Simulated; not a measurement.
# Run report: Cs2O, single-point calculation

System: Cs2O (3 atoms in the cell).
Method: DFT, PBEsol, plane waves, PAW, no spin polarisation.

The structure derives from an entry of the Crystallography Open Database. The geometry comes from this level: r2SCAN. It belongs to a series of runs on one base structure; here: scf.mixing.beta = 0.05. Figures and captions count atoms from 1; the log counts them from 0 in places.

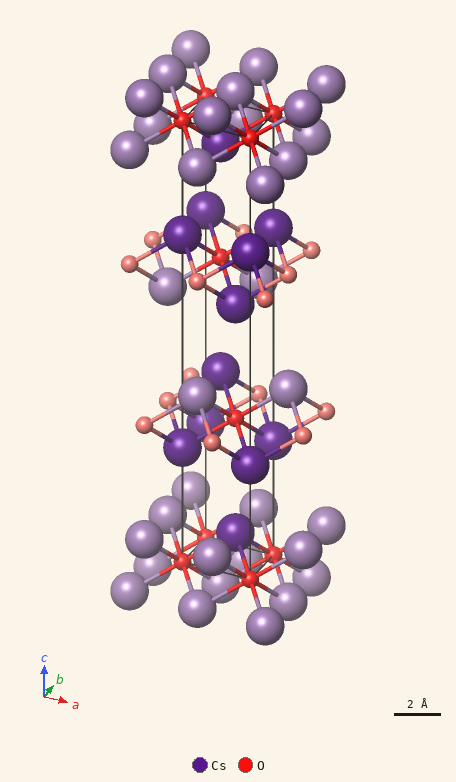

Fig. 1: The structure (ball-and-stick view of the cell 3 times as large as that of the calculation, set on its symmetry axes, seen slightly off an axis; neighbours outside the cell are drawn fainter). An atom can appear more than once, as a periodic image. Near neighbours in the periodic cell (some may lie outside the picture): Cs has 3 O at 2.85 Å; O has 6 Cs at 2.85 Å.

**Input**
```yaml
crystal:
  lattice:
    - [2.0938251249, 1.2088704995, 6.75678232]
    - [-2.0938251249, 1.2088704995, 6.75678232]
    - [0.0, -2.417740999, 6.75678232]
  atoms:
    - { symbol: Cs, position: [0.2588436384, 0.2588436384, 0.2588436384] }
    - { symbol: Cs, position: [0.7411563616, 0.7411563616, 0.7411563616] }
    - { symbol: O, position: [0.0, 0.0, 0.0] }
kpoints:
  mp_grid: { grid: [6, 6, 6] }
hamiltonian:
  xc: pbesol
scf:
  occupations: { method: fixed }
  n_extra_bands: 4
  mixing: { beta: 0.05 }
  max_iter: 85
output:
  forces: true
  stress: true
  eigenvalues: true
```

Run as:
```bash
dft run input.yaml --threads 4 --pin off --max-ram 3686MiB --backend cpu --events-out ev --progress --plain --runs-dir out
```

**The program's output**
```
basis.fft_grid_basis auto: the FFT boxes are laid along the combinations [[1, 0, -1], [0, 1, -1], [0, 0, 1]] of the cell's own vectors, 4.188, 4.188 and 7.176 Å long. The dense box has 30×30×48 points. Along the cell's own vectors, as sized, it would have 48×48×48, 2.56 times as many. Of the 12 symmetry operations that the crystal satisfies within crystal.symmetry.tolerance (time reversal apart; of a slab, those that keep its plane) the dense box along the cell's own vectors carries 12, and the one as laid loses 8 of those. basis.fft_grid_basis: typed keeps the cell's own vectors: state it where this run's energies or levels are differenced outside the engine with another run's, or held beside a run that keeps those vectors.
scf.n_extra_bands = 4 over 12 filled bands (N_el = 24.0): the run solves 16 bands
Engine: dft, aarch64-unknown-linux-gnu
Pseudopotentials: kind: paw
Pseudopotential: Cs, paw, valence charge 9, recommended cutoff 420 eV (normal), Cs.paw
Pseudopotential: O, paw, valence charge 6, recommended cutoff 420 eV (normal), O.paw
Functional definition: PBEsol
  exchange = pbesol_x
  correlation = pbesol_c
Crystal: 3 atoms, lattice volume = 102.615 Å³
Basis set: ecut = 420 eV, 1967 PW (Γ), FFT grids on a1−a3, a2−a3, a3, exchange–correlation on 60×60×96 points (8 copies of the dense FFT grid, shifted against one another)
Bands: 16, of which v1, the nominal top of the filled ones, is band 12 counted from 1 (11 counted from 0)
Symmetry: 12 space group operations
Space group: R-3m (ITA 166), of the structure as read, at distance tolerance 4.7e-5 Å
k-points: 32 of 216
Non-local potential: Cs, projectors of the file, l = 0: 3, l = 1: 2, l = 2: 2, l = 3: 2
Non-local potential: O, projectors of the file, l = 0: 2, l = 1: 2, l = 2: 1
PAW form: soft (Blöchl's): semilocal exchange-correlation on the pseudo side does not see the compensation charge
PAW frozen core: Cs, regenerated for the run's functional, and the local potential with it (the file was generated under x = pbe(κ = 0.804, μ = 0.2195149727645171), c = pbe(β = 0.06672455060314922))
PAW frozen core: O, regenerated for the run's functional, and the local potential with it (the file was generated under x = pbe(κ = 0.804, μ = 0.2195149727645171), c = pbe(β = 0.06672455060314922))
PAW one-centre angular grid: Cs, 194 points (default); XC on 64 Gauss nodes
PAW one-centre angular grid: O, 110 points (default); XC on 64 Gauss nodes
Initial density: superposition of atomic densities (neutral atoms: chi_scale 0, normalization atom), corrected by the library's trained network
Initial wavefunctions: pseudopotential atomic-orbital guess
Functional: x = pbesol(κ = 0.804, μ = 0.12345679012345678), c = pbesol(β = 0.046)
SCF iter   1: F=—  HF=-11733.106506 eV  |F-HF|=—  |Δ(HF+E_count)|=         —  Δρ=1.42e-2  dr2=2.62e-1  ethr=1.77e-3  ⟨swp⟩=6.2  Hψ=2579  notcnv=0  defer=58
preconditioner: auto → Resta (q_TF=auto, 2.142 Å⁻¹)  ε∞=3.7  [insulator: Δε(μ)=0.603 eV  Ē_g=9.939 eV  n_scr=22 (ndim 8)  ℏωp=16.4 eV  f_vac=0.074  ε∞_Penn≈3.7]
SCF iter   2: F=—  HF=-11733.092184 eV  |F-HF|=—  |Δ(HF+E_count)|=   1.43e-2  Δρ=1.16e-2  dr2=1.83e-1  ethr=1.09e-3  ⟨swp⟩=1.0  Hψ=768  notcnv=0  defer=29
SCF iter   3: F=—  HF=-11733.066470 eV  |F-HF|=—  |Δ(HF+E_count)|=   2.57e-2  Δρ=2.17e-3  dr2=2.54e-3  ethr=7.62e-4  ⟨swp⟩=2.0  Hψ=648  notcnv=0  defer=43
SCF iter   4: F=—  HF=-11733.066370 eV  |F-HF|=—  |Δ(HF+E_count)|=   1.01e-4  Δρ=1.30e-3  dr2=1.15e-3  ethr=1.06e-5  ⟨swp⟩=2.0  Hψ=1177  notcnv=0  defer=64
SCF iter   5: F=—  HF=-11733.066890 eV  |F-HF|=—  |Δ(HF+E_count)|=   5.21e-4  Δρ=4.71e-4  dr2=4.49e-4  ethr=4.80e-6  ⟨swp⟩=2.1  Hψ=903  notcnv=0  defer=64
SCF iter   6: F=—  HF=-11733.066883 eV  |F-HF|=—  |Δ(HF+E_count)|=   7.84e-6  Δρ=1.12e-4  dr2=4.10e-5  ethr=1.87e-6  ⟨swp⟩=2.0  Hψ=645  notcnv=0  defer=52
SCF iter   7: F=—  HF=-11733.066881 eV  |F-HF|=—  |Δ(HF+E_count)|=   1.12e-6  Δρ=5.31e-5  dr2=2.63e-6  ethr=1.71e-7  ⟨swp⟩=2.0  Hψ=813  notcnv=0  defer=1
SCF iter   8: F=—  HF=-11733.066882 eV  |F-HF|=—  |Δ(HF+E_count)|=   6.15e-7  Δρ=1.40e-5  dr2=1.47e-7  ethr=1.09e-8  ⟨swp⟩=2.1  Hψ=878  notcnv=0  defer=3
SCF iter   9: F=-11733.066882 eV  HF=-11733.066882 eV  |F-HF|=3.50e-9  |Δ(HF+E_count)|=   4.39e-8  Δρ=2.36e-6  dr2=7.09e-9  ethr=4.17e-10  ⟨swp⟩=7.1  Hψ=2987  notcnv=0
SCF 1 converged in 9 iterations: F = -11733.066882 eV  dr2 = 7.09e-9
  greatest PAW one-centre occupation: 0.928 electrons in one spin orbital (limit 2), on the Cs atom at site 1 (counted from 0), in its partial waves of l = 0
```

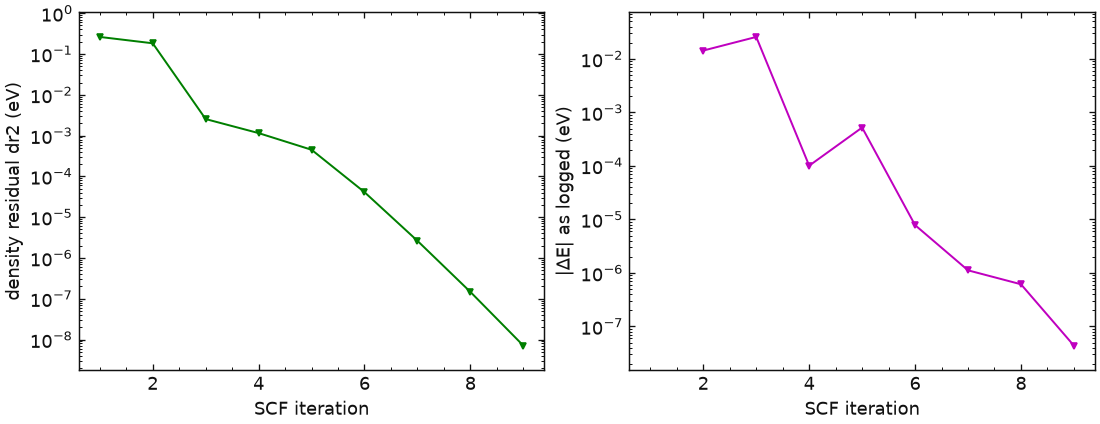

Fig. 2: Convergence of the self-consistent field: density residual dr2 and size of the energy change against the SCF iteration. The residual falls at every step.

```
SCF converged after 9 iterations
Free energy (F): -11733.066882 eV
Harris-Foulkes:  -11733.066882 eV  (|F-HF|=3.50e-9)
Internal energy: -11733.066882 eV  (E = F + TS)
E sigma→0 (E₀):  -11733.066882 eV
Fermi energy:    5.808715 eV
--- Per-component energies (eV) ---
  E_band       = -74.783342
  E_kinetic    = 460.211641
  E_local      = -1034.164783  (includes V_loc(G=0)·N_el)
  E_nonlocal   = 111.074001
  E_hartree    = 407.513940
  E_xc         = -420.395386
  E_vxc        = -348.763805  (∫ρ·V_xc dr)
  E_paw        = -10118.613109  (= ΣΔE_a)
  E_vpaw       = -78.173083  (= ΣTr[D̂ρ^β])
  E_aug_tail   = 0.002358  (compensation charges beyond the density's cutoff)
  E_ewald      = -1139.019152
  E_core_change = 0.323608  (= ΣΔE_core)
  E_smearing   = -0.000000  (= −TS)
  E_closure    = -0.000000  (closes the sum)
  Σ components = -11733.066882   (vs F -11733.066882, Δ=0.00e0)
--- Forces (eV/Å), atoms counted from 1 ---
  atom   1  Cs    -0.00000000     0.00000000     0.16101934
  atom   2  Cs    -0.00000000    -0.00000000    -0.16101934
  atom   3  O      0.00000000     0.00000000     0.00000000
  max |Σ_I F_I| component: 2.35e-19 eV/Å
--- Stress (GPa, compression-positive) ---
       -0.858084       0.000000      -0.000000
        0.000000      -0.858084      -0.000000
       -0.000000      -0.000000      -0.639448
  P = ⅓ Tr σ = -0.7852 GPa (-7.852 kbar)
--- Band table (eV; the first three rows and the last of 32) ---
  k-point 0: bands = ["-15.7032", "-15.4109", "-8.7619", "-2.9001", "-1.9301", "-1.9301", "-1.7579", "-1.7579", "-1.7561", "4.9158", "5.2547", "5.2547", "6.7214", "9.4394", "10.9002", "10.9002"]
  k-point 1: bands = ["-15.6484", "-15.3953", "-8.7956", "-2.9028", "-2.2658", "-2.0314", "-1.9248", "-1.8050", "-1.7957", "5.0944", "5.2686", "5.3519", "7.3977", "9.5296", "10.2119", "10.8354"]
  k-point 2: bands = ["-15.5238", "-15.3749", "-8.8748", "-2.9099", "-2.6460", "-2.3235", "-2.2082", "-1.9991", "-1.9113", "5.2298", "5.5126", "5.6605", "8.1454", "9.2867", "10.0920", "10.1502"]
  k-point 31: bands = ["-15.6520", "-15.4677", "-8.7504", "-2.3807", "-2.3756", "-1.8805", "-1.8805", "-1.8108", "-1.8108", "4.8515", "5.2663", "5.2663", "7.9076", "8.7756", "10.1359", "11.2058"]
```

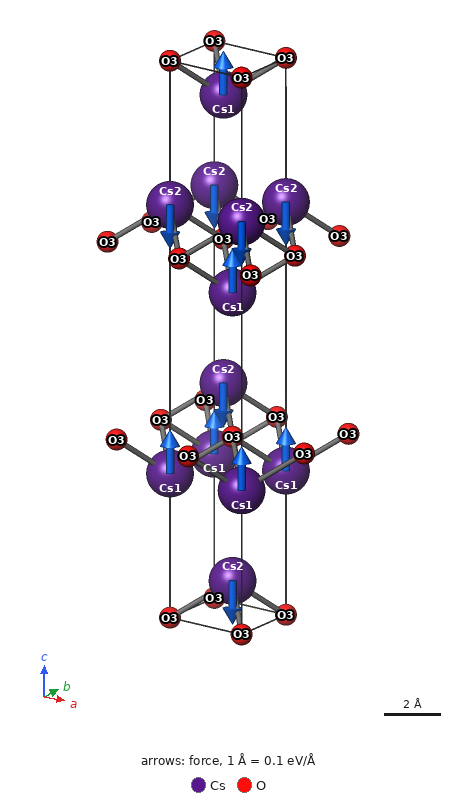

Fig. 3: Forces on the atoms as blue arrows (ball-and-stick view of the cell 3 times as large as that of the calculation, set on its symmetry axes, seen slightly off an axis; bonded neighbours outside the cell are drawn too; atoms are numbered from 1 in the order of the input). The largest act on Cs1, Cs2 (0.16 eV/Å). The geometry is not a stationary point of this energy.

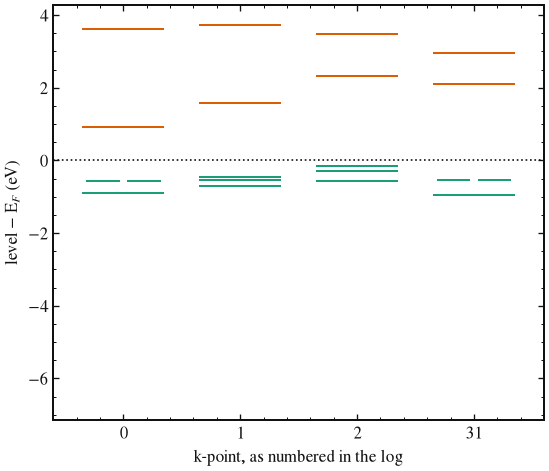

Fig. 4: Kohn–Sham levels near the Fermi level (dotted) at the few k-points that the log prints; levels within 0.02 eV of each other stand side by side. Among these points the highest filled and lowest empty levels are 1.06 eV apart; the gap on the full mesh, 0.91 eV, has an edge at a point that isn't printed.

**Summary**

| quantity | value |
| --- | --- |
| outcome | converged |
| space group (tolerance 0.01 Å) | R-3m (166) |
| electrons treated | 24 |
| free energy | −11733.0669 eV |
| Fermi energy | 5.809 eV |
| gap on the k-point mesh | 0.91 eV |
| pressure | −0.79 GPa |
| largest force (length of the vector) | 0.161 eV/Å |
| hardware | 4 threads of Arm Neoverse N1, 112 GiB of memory available, shared host |
| wall time | 2 s (CPU time 6.7 s) |
| peak memory | 0.4 GiB |

**Remarks**

Settings chosen away from the usual ones: scf.mixing.beta = 0.05.
